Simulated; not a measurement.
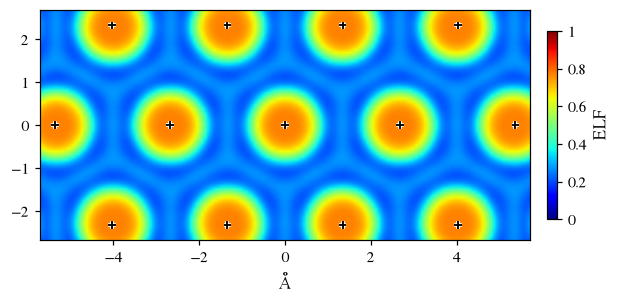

The ELF on a plane through atoms (crosses mark nuclei in the plane).

Level of theory: Kohn-Sham DFT of a periodic cell, r2SCAN, built-in PAW.

Candidates:
A. Cu, a = 2.44 Å, b = 7.95 Å, c = 2.48 Å, α = 90.00°, β = 90.00°, γ = 90.00°. Space group Cmcm; a cell that goes back to a database of computed crystals (as listed there, or changed since), not necessarily the ambient phase.
B. Ti, a = 4.11 Å, b = 4.11 Å, c = 4.11 Å, α = 90.00°, β = 90.00°, γ = 90.00°. Space group Fm-3m.
C. Rh, a = 3.80 Å, b = 3.80 Å, c = 3.80 Å, α = 90.00°, β = 90.00°, γ = 90.00°. Space group Fm-3m.

**Which candidate gave the map?**

Candidate C: Rh on the (111) plane of the conventional cell, which holds Rh. Rh–Rh (2.68 Å): the ELF is about 0.25 at the midpoint; no localised pair shows between them.

Wall times: r2SCAN band structure (2 runs), 1.7 to 4.1 s each; r2SCAN cell relaxation, 4.2 s. They ran on 2 threads of Arm Neoverse V2. This isn't a like-for-like benchmark. The hosts were shared with other jobs. The program was a development build.
